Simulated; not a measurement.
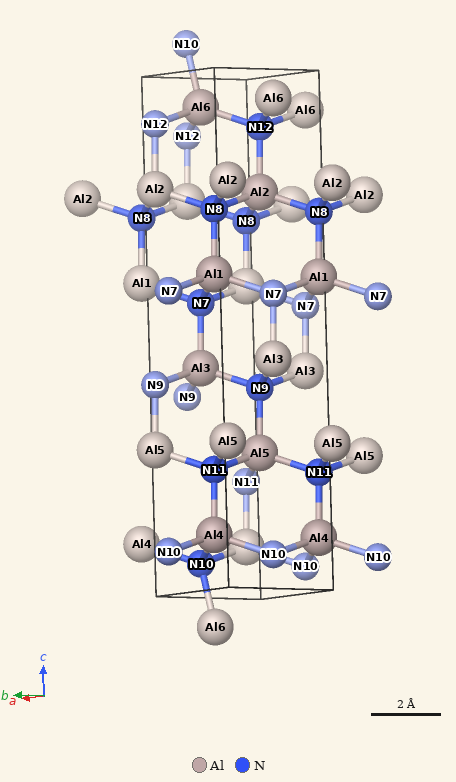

**Figure 1.** The structure (ball-and-stick view of the cell of the calculation, set on other vectors, seen at an oblique angle; neighbours outside the cell are drawn fainter; atoms are numbered from 1 in the order of the input). An atom can appear more than once, as a periodic image.

## Single-point calculation of AlN

- system: AlN (P1, 12 atoms in the cell)
- method: DFT PBE, scalar-relativistic, plane waves, PAW, no spin polarisation

The structure derives from a Materials Project entry. It belongs to a series of runs on one base structure; here: the crystal above the cut slid by 0.2 of the vector 1 a1 + 0 a2 (3.114 Å). Figures and captions count atoms from 1; the log counts them from 0 in places.

The program's output
```
Engine: dft, aarch64-unknown-linux-gnu
Pseudopotentials: kind: paw
Pseudopotential: Al, paw, valence charge 3, recommended cutoff 420 eV (normal), Al.paw
Pseudopotential: N, paw, valence charge 5, recommended cutoff 420 eV (normal), N.paw
Functional definition: PBE
  parameter kappa = 0.804
  parameter beta = 0.06672455060314922
  exchange = pbe_x(kappa = kappa, mu = beta*pi^2/3)
  correlation = pbe_c(beta = beta)
Crystal: 12 atoms, lattice volume = 128.053 Å³
Basis set: ecut = 420 eV, 2491 PW (Γ), exchange–correlation on 48×48×216 points (8 copies of the dense FFT grid, shifted against one another)
Bands: 36, of which v1, the nominal top of the filled ones, is band 24 counted from 1 (23 counted from 0)
Symmetry: 1 space group operations
Space group: P1 (ITA 1), of the structure as read, at distance tolerance 5.0e-5 Å
k-points: 68 of 128 (time reversal used)
Non-local potential: Al, projectors of the file, l = 0: 2, l = 1: 2, l = 2: 1
Non-local potential: N, projectors of the file, l = 0: 2, l = 1: 2, l = 2: 1
PAW form: soft (Blöchl's): semilocal exchange-correlation on the pseudo side does not see the compensation charge
PAW one-centre angular grid: Al, 110 points (default); XC on 64 Gauss nodes
PAW one-centre angular grid: N, 110 points (default); XC on 64 Gauss nodes
Initial density: superposition of atomic densities (neutral atoms: chi_scale 0, normalization atom), corrected by the library's trained network
Initial wavefunctions: pseudopotential atomic-orbital guess
Functional: x = pbe(κ = 0.804, μ = 0.2195149727645171), c = pbe(β = 0.06672455060314922)
SCF iter   1: F=—  HF=-5544.870797 eV  |F-HF|=—  |Δ(HF+E_count)|=         —  Δρ=1.03e-3  dr2=1.99e-3  ethr=1.77e-3  ⟨swp⟩=7.9  Hψ=13269  notcnv=0  defer=94
preconditioner: auto → none  [insulator: Δε(μ)=2.976 eV  Ē_g=12.906 eV  σ=0.050 eV  W_gap=1.00  n_scr=10 (ndim 8)  ℏωp=22.7 eV  f_vac=0.000  D(μ)=0.00/eV (n_scr^D=0)  ε∞_Penn≈4.1]
SCF iter   2: F=—  HF=-5544.870747 eV  |F-HF|=—  |Δ(HF+E_count)|=   5.06e-5  Δρ=4.81e-4  dr2=4.83e-4  ethr=4.15e-6  ⟨swp⟩=2.0  Hψ=4377  notcnv=0  defer=183
SCF iter   3: F=—  HF=-5544.870882 eV  |F-HF|=—  |Δ(HF+E_count)|=   1.35e-4  Δρ=1.08e-4  dr2=4.19e-5  ethr=1.01e-6  ⟨swp⟩=2.6  Hψ=3249  notcnv=0  defer=183
SCF iter   4: F=—  HF=-5544.870914 eV  |F-HF|=—  |Δ(HF+E_count)|=   3.20e-5  Δρ=4.73e-5  dr2=6.63e-6  ethr=8.72e-8  ⟨swp⟩=2.0  Hψ=3245  notcnv=0  defer=183
SCF iter   5: F=—  HF=-5544.870912 eV  |F-HF|=—  |Δ(HF+E_count)|=   1.70e-6  Δρ=1.48e-5  dr2=5.83e-7  ethr=1.38e-8  ⟨swp⟩=2.0  Hψ=3165  notcnv=0  defer=183
SCF iter   6: F=-5544.870912 eV  HF=-5544.870912 eV  |F-HF|=7.33e-9  |Δ(HF+E_count)|=   1.16e-7  Δρ=3.26e-6  dr2=1.74e-8  ethr=2.08e-10  ⟨swp⟩=15.6  Hψ=16560  notcnv=0
SCF 1 converged in 6 iterations: F = -5544.870912 eV  dr2 = 1.74e-8
  greatest PAW one-centre occupation: 0.788 electrons in one spin orbital (limit 2), on the N atom at site 11 (counted from 0), in its partial waves of l = 0
SCF converged after 6 iterations
Free energy (F): -5544.870912 eV
Harris-Foulkes:  -5544.870912 eV  (|F-HF|=7.33e-9)
Internal energy: -5544.870912 eV  (E = F + TS)
E sigma→0 (E₀):  -5544.870912 eV
Fermi energy:    8.481931 eV
--- Per-component energies (eV) ---
  E_band       = 83.592116
  E_kinetic    = 949.777105
  E_local      = -1346.136601  (includes V_loc(G=0)·N_el)
  E_nonlocal   = 331.669686
  E_hartree    = 466.004614
  E_xc         = -609.010535
  E_vxc        = -645.166963  (∫ρ·V_xc dr)
  E_paw        = -3569.995040  (= ΣΔE_a)
  E_vpaw       = -138.559247  (= ΣTr[D̂ρ^β])
  E_aug_tail   = 0.000584  (compensation charges beyond the density's cutoff)
  E_ewald      = -1767.180725
  E_smearing   = -0.000000  (= −TS)
  E_closure    = -0.000000  (closes the sum)
  Σ components = -5544.870912   (vs F -5544.870912, Δ=0.00e0)
--- Forces (eV/Å), atoms counted from 1 ---
  atom   1  Al     0.01383866     0.01834011     0.01648223
  atom   2  Al     0.00433282     0.04276667     0.05614876
  atom   3  Al     0.01584160     0.01656589     0.01628691
  atom   4  Al    -0.03680183    -0.18273546    -0.29866399
  atom   5  Al     0.01165551     0.02307206     0.01957984
  atom   6  Al    -0.93044810     0.48296700    -0.10095382
  atom   7  N     -0.01644705    -0.01576436    -0.01553436
  atom   8  N     -0.02616385    -0.00367464    -0.01391048
  atom   9  N     -0.01304661    -0.01917505    -0.01651558
  atom  10  N      1.06322315    -0.40559444     0.09678866
  atom  11  N      0.01523149    -0.06127774    -0.01867225
  atom  12  N     -0.10119727     0.10453440     0.25898043
  max |Σ_I F_I| component: 2.44e-5 eV/Å
--- Stress (GPa, compression-positive) ---
       -3.387059       0.436908      -1.731419
        0.436897       0.739105       2.447439
       -1.731411       2.447440       1.249866
  P = ⅓ Tr σ = -0.4660 GPa (-4.660 kbar)
--- Band table (eV; the first three rows and the last of 68) ---
  k-point 0: bands = ["-8.0984", "-7.7216", "-7.6899", "-6.7681", "-6.7317", "-6.1058", "0.9953", "2.2341", "2.3156", "4.8803", "4.9701", "6.2097", "6.2581", "6.3159", "6.3436", "6.3888", "6.4468", "6.4892", "6.6000", "6.6048", "6.6601", "6.7119", "6.7598", "6.9836", "10.6175", "11.9822", "12.1496", "13.4152", "13.5197", "13.8639", "16.3264", "16.7949", "16.8976", "17.5884", "17.8257", "18.0059"]
  k-point 1: bands = ["-8.0248", "-7.9673", "-7.2803", "-7.2521", "-6.3261", "-6.2659", "1.3056", "1.3883", "3.4953", "3.5867", "6.0910", "6.1383", "6.2316", "6.2635", "6.3162", "6.3535", "6.4302", "6.4712", "6.5393", "6.5706", "6.6441", "6.7090", "6.7438", "6.8505", "11.0257", "11.2169", "12.8353", "12.9745", "13.7221", "13.8143", "16.3969", "16.5450", "17.2884", "17.4640", "17.7322", "17.8649"]
  k-point 2: bands = ["-7.9019", "-7.5367", "-7.5040", "-6.6199", "-6.5819", "-5.9914", "1.2336", "2.3529", "2.4333", "4.5179", "4.7245", "5.4623", "5.5314", "5.7094", "5.9212", "5.9947", "6.0595", "6.1182", "6.2679", "6.3092", "6.3994", "6.5351", "6.6676", "6.9130", "11.4846", "12.4414", "12.6525", "13.6189", "14.0474", "14.3986", "15.2282", "16.1125", "16.3031", "17.4436", "17.6725", "18.0138"]
  k-point 67: bands = ["-6.1133", "-6.0039", "-5.9287", "-5.7490", "-5.6423", "-5.5187", "1.1298", "1.2603", "1.5896", "2.0400", "2.1099", "2.1985", "4.2316", "4.4432", "4.7170", "5.0404", "5.1006", "5.3231", "5.5035", "5.5799", "5.7250", "5.9650", "6.1351", "6.1967", "10.4592", "10.5663", "12.4164", "12.5762", "13.7580", "14.1742", "15.1724", "15.5106", "15.5434", "15.9254", "16.2126", "16.9048"]
```

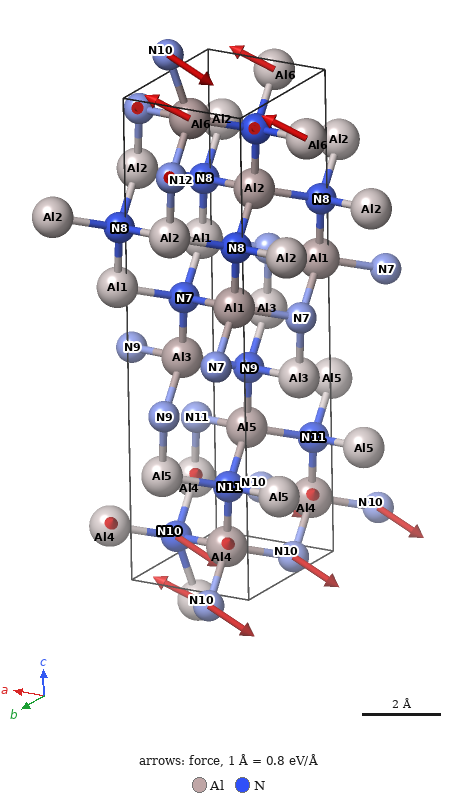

**Figure 2.** Forces on the atoms as red arrows (ball-and-stick view of the cell of the calculation, set on other vectors, seen at an oblique angle; neighbours outside the cell are drawn fainter; atoms are numbered from 1 in the order of the input); the smallest are left out. The largest act on N10 (1.14 eV/Å); Al6 (1.05 eV/Å); Al4 (0.35 eV/Å). The geometry is not a stationary point of this energy.

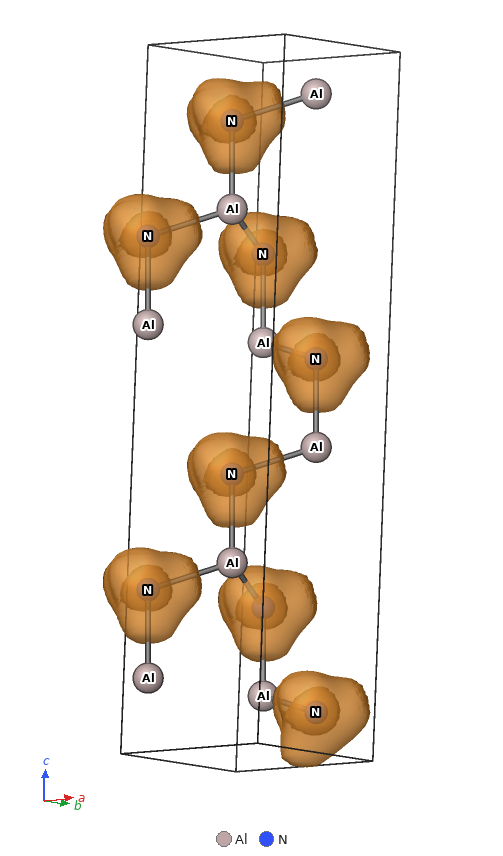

**Figure 3.** Isosurface of the ELF at 0.75 (orange), seen at an oblique angle. Core shells and regions of very low density are left out. Sticks mark near contacts. The outline is the cell set on symmetry axes. Profiles from the grid: Al–N (1.91 Å): the ELF is about 0.85 at the midpoint. Al–N (2.01 Å): the ELF is about 0.85 at the midpoint. The fields are those of the smooth PAW valence density.

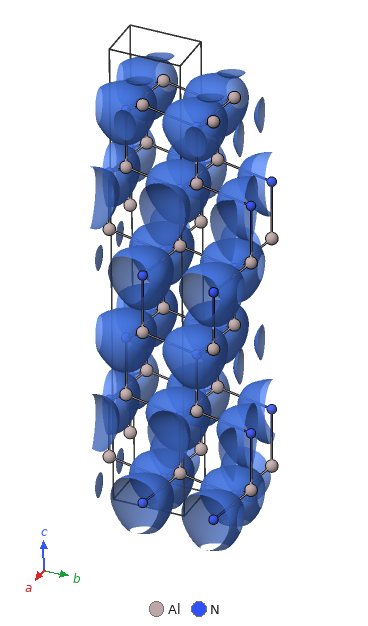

**Figure 4.** Isosurface of the valence pseudo-density at 0.4 e/Å³ (blue), seen slightly off an axis. Sticks mark near contacts. The outline is the cell set on symmetry axes. At this value the density breaks into separate islands; it holds about 65 % of the electrons treated as valence. On the grid the lowest density along these lines, outside the cores, is 0.55 e/Å³ (Al–N, 1.91 Å) and 0.47 e/Å³ (Al–N, 2.01 Å).

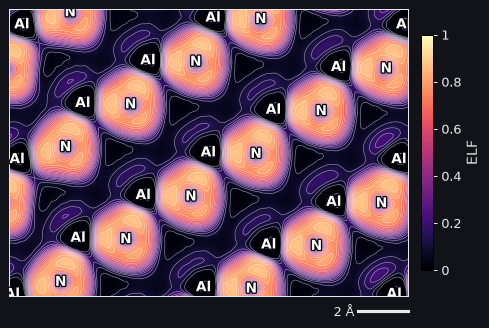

**Figure 5.** ELF on the (11̄0) plane of the conventional cell. Al–N (1.91 Å): the ELF is about 0.85 at the midpoint. Al–N (2.01 Å): the ELF is about 0.85 at the midpoint.

This output came from the following input.

The input
```yaml
crystal:
  lattice:
    - [2.2015871003, -2.2015871003, 0.0]
    - [2.2015871003, 0.0, -2.2015871003]
    - [9.2466658213, 8.3660309811, 8.8063484012]
  atoms:
    - { symbol: Al, position: [0.92084, 0.0, 0.3958] }
    - { symbol: Al, position: [0.2875066667, 0.3333333333, 0.2291333333] }
    - { symbol: Al, position: [0.5541733333, 0.6666666667, 0.5624666667] }
    - { symbol: Al, position: [0.82084, 1.0, 0.8958] }
    - { symbol: Al, position: [0.1875066667, 0.3333333333, 0.7291333333] }
    - { symbol: Al, position: [0.6541733333, 0.6666666667, 0.0624666667] }
    - { symbol: "N", position: [0.5791733333, 0.6666666667, 0.4374666667] }
    - { symbol: "N", position: [0.94584, 0.0, 0.2708] }
    - { symbol: "N", position: [0.2125066667, 0.3333333333, 0.6041333333] }
    - { symbol: "N", position: [0.4791733333, 0.6666666667, 0.9374666667] }
    - { symbol: "N", position: [-0.15416, 0.0, 0.7708] }
    - { symbol: "N", position: [0.3125066667, 0.3333333333, 0.1041333333] }
basis:
  ecutwfc: 420
kpoints:
  mp_grid: { grid: [8, 8, 2] }
hamiltonian:
  xc: pbe
scf:
  occupations: { method: gaussian, width: 0.05 }
output:
  forces: true
  stress: true
  eigenvalues: true
  write_density: true
  write_potential: true
  elf: true
  volumetric_format: npy
```

Launch command:
```bash
dft run input.yaml --threads 2 --pin off --max-ram 5120MiB --backend cpu --events-out ev --progress --plain --runs-dir out
```

Results in brief

- outcome: converged
- space group (tolerance 0.01 Å): P1 (1)
- electrons treated: 48
- free energy: −5544.8709 eV
- Fermi energy: 8.482 eV
- gap on the k-point mesh: 3.00 eV
- pressure: −0.47 GPa
- largest force (length of the vector): 1.142 eV/Å
- hardware: 2 threads of Arm Neoverse V2, 24 GiB of memory available, shared host
- wall time: 16 s (CPU time 31 s)
- peak memory: 0.5 GiB
